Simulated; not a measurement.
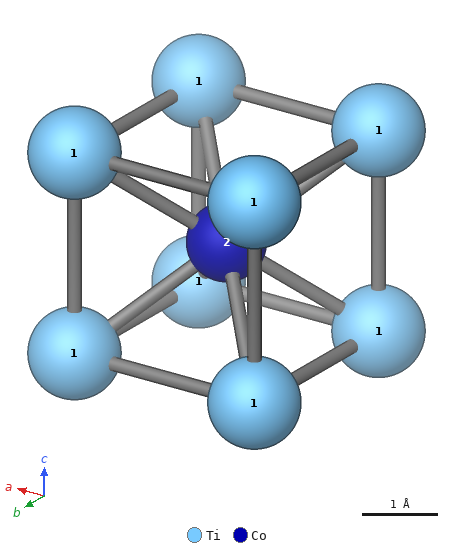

This is crystalline TiCo (set up in Pm-3m). A ball-and-stick model of the cell of the calculation, seen from a free direction.

Theory: DFT PBEsol, scalar-relativistic, plane waves, PAW. Settings: plane-wave cutoff 420 eV; k-point mesh 18 × 18 × 18; occupations gaussian; smearing width 0.1 eV; collinear spin.

Change: Strain along c alone, +3.0 %, is applied. Symmetry leaves the atoms no freedom, so this is a single point.

Input file:
```yaml
crystal:
  lattice:
    - [2.9385074037, 0.0, 0.0]
    - [0.0, 2.9385074037, 0.0]
    - [0.0, 0.0, 3.0266626258]
  atoms:
    - { symbol: Ti, position: [0.0, 0.0, 0.0] }
    - { symbol: Co, position: [0.5, 0.5, 0.5], spin: 0.75 }
basis:
  ecutwfc: 420
kpoints:
  mp_grid: { grid: [18, 18, 18] }
hamiltonian:
  xc: pbesol
scf:
  occupations: { method: gaussian, width: 0.1 }
output:
  forces: true
  stress: true
  eigenvalues: true
  populations: true
magnetization:
  spin_polarized: true
```

Command:
```bash
dft run input.yaml --threads 1 --pin off --max-ram 2560MiB --backend cpu --events-out ev --progress --plain --runs-dir out
```

What is the effect?

Among the bonded contacts that change: Ti–Ti 2.939 → 2.939 to 3.027 Å, Co–Co 2.939 → 2.939 to 3.027 Å, Co–Ti 2.545 → 2.571 Å. The space group (tolerance 0.01 Å) goes from Pm-3m (No. 221) to P4/mmm (No. 123). Energy change: +8.0 meV per atom. The pressure goes from 0.5 to −4.9 GPa. The principal stresses (compression positive) are −6.8 GPa along c and −3.9 GPa across it. All forces vanish by symmetry. The absolute magnetisation per cell goes from 0.85 to 0.89 μB (net moment 0.74 and 0.74 μB). Both are metals.

The changed structure in the same view:

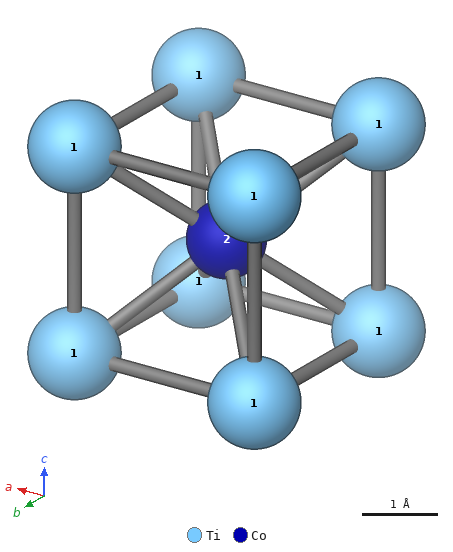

Of two of the runs behind this (PBEsol single point; inputs of 2 atoms), the shorter took 12 s of wall time and the longer 59 s, on one thread of Intel Xeon 6975P-C (Granite Rapids) or Intel Xeon Platinum 8259CL (Skylake/Cascade Lake). The hosts were shared, and the program was a development build.
